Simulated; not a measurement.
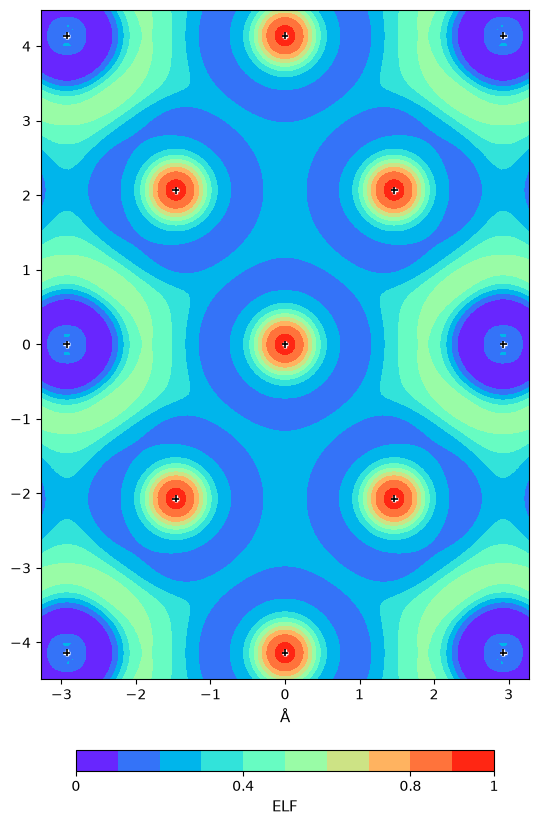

The ELF on a plane through atoms (crosses mark nuclei in the plane).

Method: DFT PBE, scalar-relativistic, plane waves, PAW.

Candidates:
A. Ti2Ga3, a = 6.28 Å, b = 6.28 Å, c = 4.01 Å, α = 90.00°, β = 90.00°, γ = 90.00°. Space group P4/m; computed without spin polarisation.
B. AlCu3, a = 5.85 Å, b = 5.85 Å, c = 5.85 Å, α = 90.00°, β = 90.00°, γ = 90.00°. Space group Fm-3m; a cell that goes back to a database of computed crystals (as listed there, or changed since), not necessarily the ambient phase; computed without spin polarisation.
C. MgO, a = 4.25 Å, b = 4.25 Å, c = 4.25 Å, α = 90.00°, β = 90.00°, γ = 90.00°. Space group Fm-3m; a cell that goes back to a database of computed crystals (as listed there, or changed since), not necessarily the ambient phase.

Question: Which system is this?

Answer: Candidate B: AlCu3 on the (011) plane of the conventional cell, which holds Al and Cu. Al–Cu (2.54 Å): the ELF is about 0.40 at the midpoint. Cu–Cu (2.54 Å): the ELF is about 0.25 at the midpoint (no localised pair shows between them).

Wall-clock times: PBE cell relaxation (2 runs, 2 to 4 atoms), 2.6 to 19 s each on 1 to 4 threads; PBE single point (10 atoms), 51 s on 2 threads. They ran on Arm Neoverse V1 or Intel Xeon 6975P-C (Granite Rapids). Each time covers all that its run computed. The hosts were shared with other jobs. The program was a development build.
